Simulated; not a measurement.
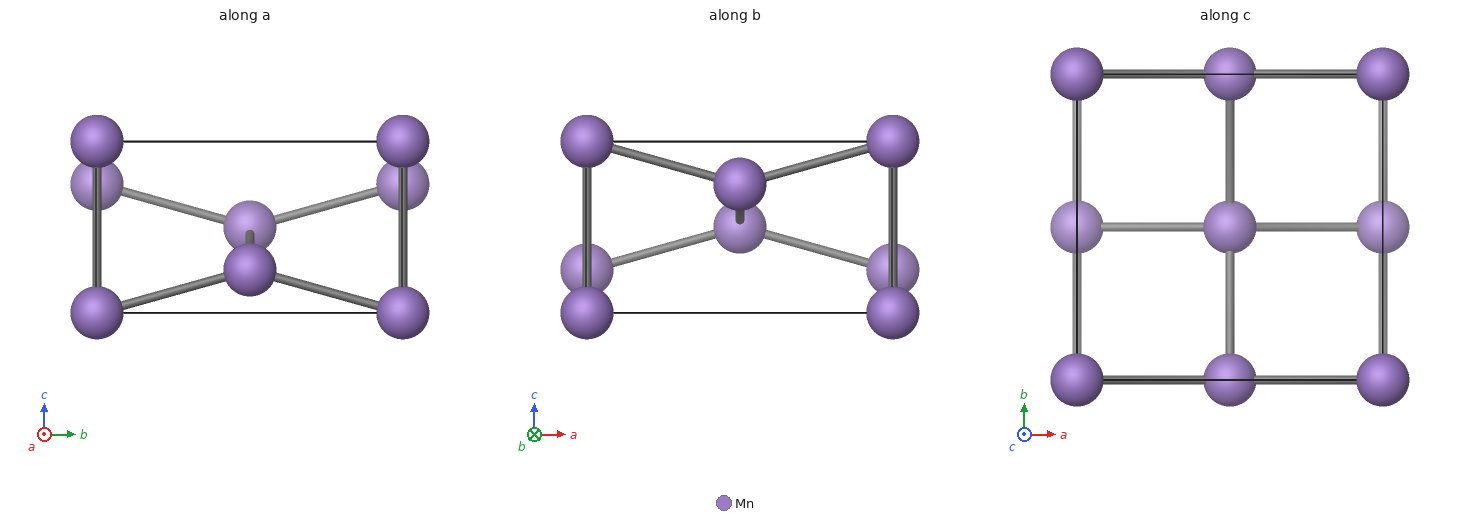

The crystal in a ball-and-stick representation, seen along the a axis, along the b axis and along the c axis. One conventional unit cell is framed, with atoms on its boundary repeated.

Unit-cell dimensions: a = 4.400 Å, b = 4.400 Å, c = 2.466 Å, α = 90.00°, β = 90.00°, γ = 90.00°.

The composition is Mn.

**What kind of lattice is this?**

Body-centred tetragonal.

**What space-group symmetry does the structure have?**

I4_1/amd (No. 141), with Mn on 4a.

**Structure type?**

Β-tin type.

**How far does the bonding extend?**

The bonds build a three-dimensional framework.

Starting structure: a structure listed in the Materials Project. Earlier steps of the study may have refined or changed the cell and positions. The program was used for an electronic-structure calculation on it.

Time and hardware: the PBE single point behind this (2 atoms in its input) took 4 s of wall time on one thread (processor not recorded). The program was a development build.
